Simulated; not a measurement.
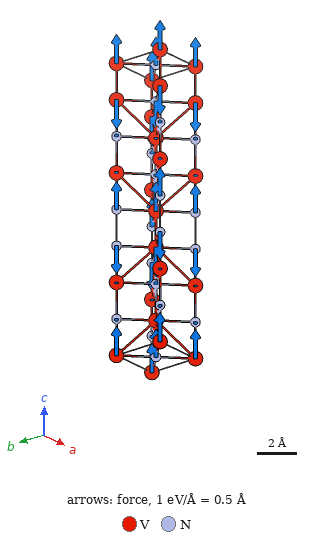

Starting geometry of an interface cell of composition VN with the computed forces as blue arrows. Style: ball-and-stick. Shown: the cell of the calculation, from a free direction.

Case: antiphase boundary on (0 0 1), species swapped.

Computed with DFT PBE, scalar-relativistic, plane waves, PAW. (plane-wave cutoff 420 eV; k-point mesh 12 × 12 × 2; occupations gaussian; smearing width 0.1 eV; no spin polarisation; cell relaxed at fixed a, b, alpha, beta, gamma; force threshold 0.02 eV/Å; at most 45 steps)

**Is this structure relaxed? If not, where do the atoms go?**

It isn't relaxed: the largest force vector, on V atoms, is 3.36 eV/Å. The atoms end up moving mostly along the starting forces (cosine between the two patterns 0.94). After 12 accepted moves (15 points after the start) the energy has fallen by 5.395 eV per cell of the calculation. The largest force component goes from 3.4 to 0.0017 eV/Å. The pressure goes from 8.41 to −9.78 GPa. At 3 points the geometry stayed and the basis and grid were re-selected for the new cell (energy shift of 0.205 eV per cell of the calculation at most each time). The largest moves relative to the cell, 0.61 Å, are those of V atoms. By element the largest moves are V 0.61 Å, N 0.40 Å. The volume changes by +16.2 %, with a = b unchanged at 2.911 Å, c 16.466 → 19.133 Å (+16.2 %). Among the contacts that change: V–V 2.058 → 3.613 Å, V–V 2.911 → 2.776 Å, V–V 2.911 → 3.035 Å, N–V 2.058 → 1.938 Å. Near contacts open: V–V (2.06 → 3.61 Å). Bond angles that change, for instance: V–N–V 180.0° → 168.2°, V–N–V 90.0° → 84.1°, V–N–V 180.0° → 175.8°. Cost: 5.4 min on 2 threads of Intel(R) Xeon(R) Platinum 8488C (Sapphire Rapids), with other jobs on the host, peak memory 0.97 GiB.
